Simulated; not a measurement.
Scan of the k-point mesh.
The run: ZrAu$_{2}$ (I4/mmm, 3 atoms in the cell), by DFT PBE, scalar-relativistic, plane waves, PAW; cutoff 420 eV, Gaussian smearing of 0.1 eV.
ΔE is the free energy less its value at the densest setting, 20×20×20.
Dashed lines or grey bands mark the tolerance: 1 meV/atom and 0.1 GPa.
On logarithmic panels, open markers lie below the reference value and filled ones above.
Values: 1×1×1, 4×4×4, 6×6×6, 8×8×8, 10×10×10, 12×12×12, 14×14×14, 16×16×16, 18×18×18 and 20×20×20.

> How do the results converge (to 1 meV/atom and 0.1 GPa)?

The free energy is within 1 meV/atom of the densest setting's value from 6×6×6 on. It is off by 310 meV/atom at 1×1×1 and 11 meV/atom at 4×4×4. The pressure is within 0.1 GPa of the densest setting's value from 6×6×6 on. It is off by 10 GPa at 1×1×1 and 0.15 GPa at 4×4×4. The system is metallic at this level.

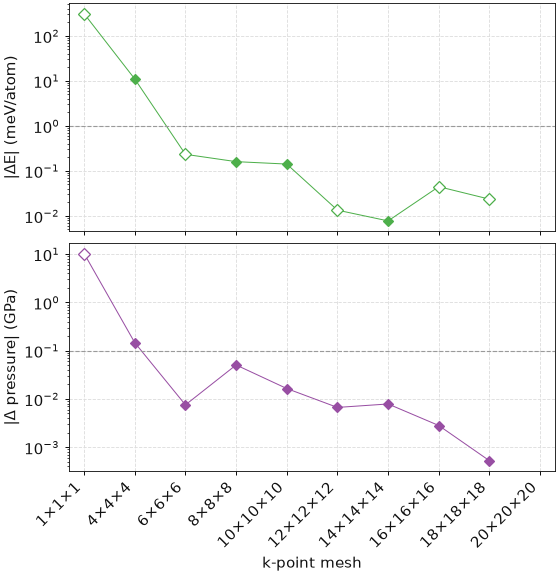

Run times: 10 timed runs behind this (PBE single point; inputs of 3 atoms) took 0.66 to 37 s of wall time each (median 8.1 s), on 2 threads (processor not recorded). The program was a development build.
